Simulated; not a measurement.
The coordinates of a crystal:

```
CELL_PARAMETERS angstrom
3.62039 0.00000 0.00000
-1.81019 3.13535 0.00000
0.00000 0.00000 5.89591
ATOMIC_POSITIONS crystal
Hf 0.00000 0.00000 0.00000
S 0.66667 0.33333 0.75341
S 0.33333 0.66667 0.24659
```

> Characterise the structure given above.

Its composition is HfS2. Space group: P-3m1 (No. 164). Lattice: primitive hexagonal. In terms of structure types, this is cadmium iodide (CdI₂, 1T) type. Cell content 1 Hf, 2 S; Z = 1. Each Hf has six S in an octahedral arrangement at 2.55 Å. Around each S lie three Hf in a trigonal pyramidal arrangement at 2.55 Å. Not all metal-metal contacts are counted. The bonds build HfS2 layers parallel to (001).

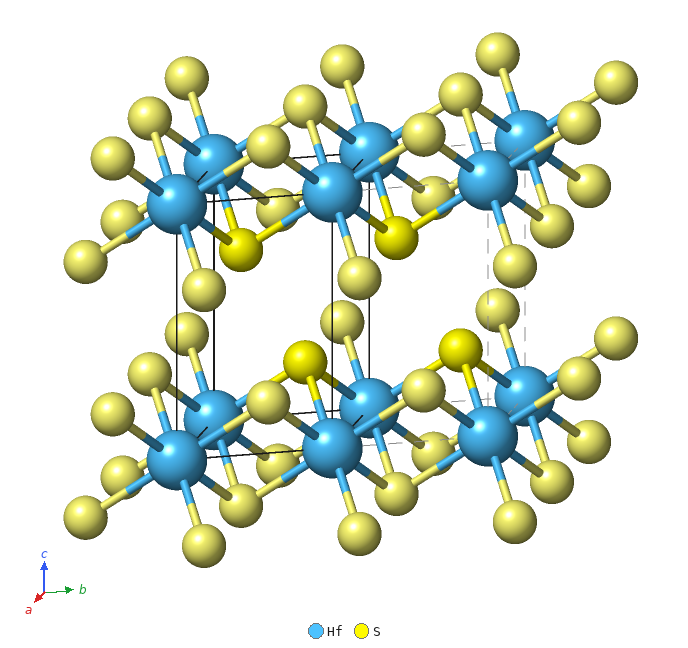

Crystal structure, ball-and-stick style, seen slightly off an axis. One conventional unit cell is drawn solid; the view covers 1×2×1 cells. The first bonded neighbours in the surrounding cells are also shown, in fainter colours.

It goes back to a structure listed in the Materials Project. It was relaxed at fixed volume with DFT PBE+D3(BJ), scalar-relativistic, plane waves, PAW.

Time and hardware: a run of the PBE+D3(BJ) fixed-volume relaxation behind this (3 atoms in its input) took 25 s (wall time) on one thread of Arm Neoverse V2. The command was `dft run input.yaml --threads 1 --pin off --max-ram 2560MiB --backend cpu --events-out ev --progress --plain --runs-dir out`. The host was shared with other jobs. The program was a development build.
